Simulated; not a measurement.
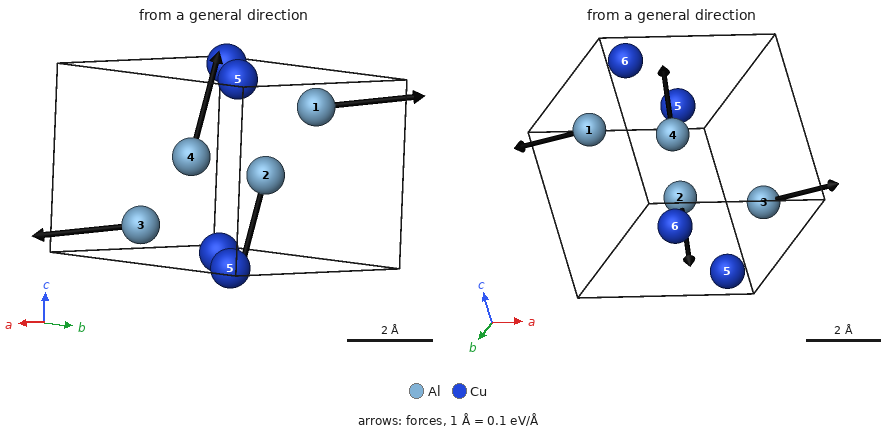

This spheres-only model is shown from two general directions. The lines enclose the simulation cell; boundary atoms appear with their images. The arrows are the computed forces on the atoms.

System: Al2Cu. Computational set-up: DFT r2SCAN, scalar-relativistic, plane waves, PAW, a cutoff energy of 500 eV, 12×12×12 k-mesh, Gaussian smearing of 0.15 eV, no spin polarisation.

> Could this be the end point of a relaxation?

No. The atoms still feel forces of up to about 0.22 eV/Å, far above a usual threshold of 0.01 to 0.03 eV/Å.

> Name the atom under the greatest force.

All Al atoms, about 0.22 eV/Å.

The structure comes from a structure as deposited in the Crystallography Open Database. The cell was then strained or its atoms displaced on purpose. An electronic-structure calculation with the program was run on it.

The r2SCAN single point behind this (6 atoms in its input) needed 2.8 min on one thread of Intel Xeon at 2.5 GHz (Skylake/Cascade Lake), with a peak memory of 1 GiB. The host was shared, and the program was a development build.
